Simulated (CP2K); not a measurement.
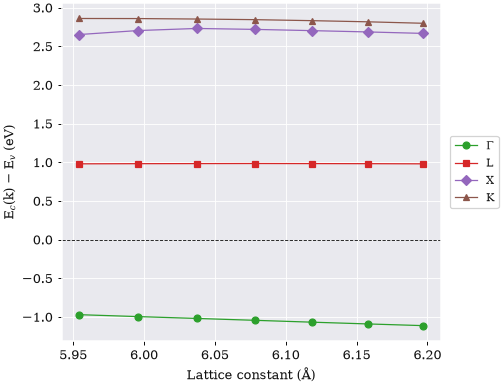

Lowest conduction level at each named k point, counted from the valence-band top at Γ. A negative value at Γ means that the s-like level, then filled, lies under the p-like triplet: the bands are inverted and there is no gap.

System: zincblende HgSe, space group F-43m, 2 atoms in the primitive cell. The cell is scaled uniformly. Computed with CP2K 2026.2: PBEsol, POTENTIAL_UZH Hg GTH-PBE-q12, Se GTH-PBE-q6; TZVP-MOLOPT-PBE-GTH basis, no spin polarisation, no spin-orbit coupling, 8×8×8 k mesh, Fermi-Dirac smearing of 0.05 eV.

### How does each level move from a = 5.954 Å to a = 6.197 Å?

Γ falls by 0.14 eV, L stays within 0.01 eV, X goes from 2.65 through a maximum of 2.73 eV near a = 6.037 Å to 2.67 eV and K falls by 0.06 eV.

### Which of these conduction levels is lowest, and does that change?

The lowest is the one at Γ, over the whole range.

### What are the deformation potentials dE/d ln V?

Straight lines against ln V have slopes of −1.2 eV at Γ, 0.0 eV at L and −0.5 eV at K. No slope is given for X, where the curve bends too much.

The values:
```csv
cell,Γ (eV),L (eV),X (eV),K (eV)
a = 5.954 Å,−0.97,0.98,2.65,2.86
a = 5.996 Å,−0.99,0.98,2.71,2.86
a = 6.037 Å,−1.02,0.98,2.73,2.85
a = 6.078 Å,−1.04,0.99,2.72,2.85
a = 6.118 Å,−1.07,0.98,2.70,2.83
a = 6.158 Å,−1.09,0.98,2.69,2.82
a = 6.197 Å,−1.11,0.98,2.67,2.80
```

The potentials were made for another functional. The basis of atomic orbitals isn't converged, which shifts gaps and empty levels. Spin-orbit coupling is left out, which matters for Hg and Se.

Cost: 7 timed runs behind this (PBEsol single point; inputs of 2 atoms) took 30 to 37 s of wall time each (median 31 s), on one thread of Arm Neoverse V1. Launch command of the longest: `OMP_NUM_THREADS=1 cp2k.psmp -i hgse_scf.inp -o hgse_scf.out`. The hosts were shared, so the times are rough.
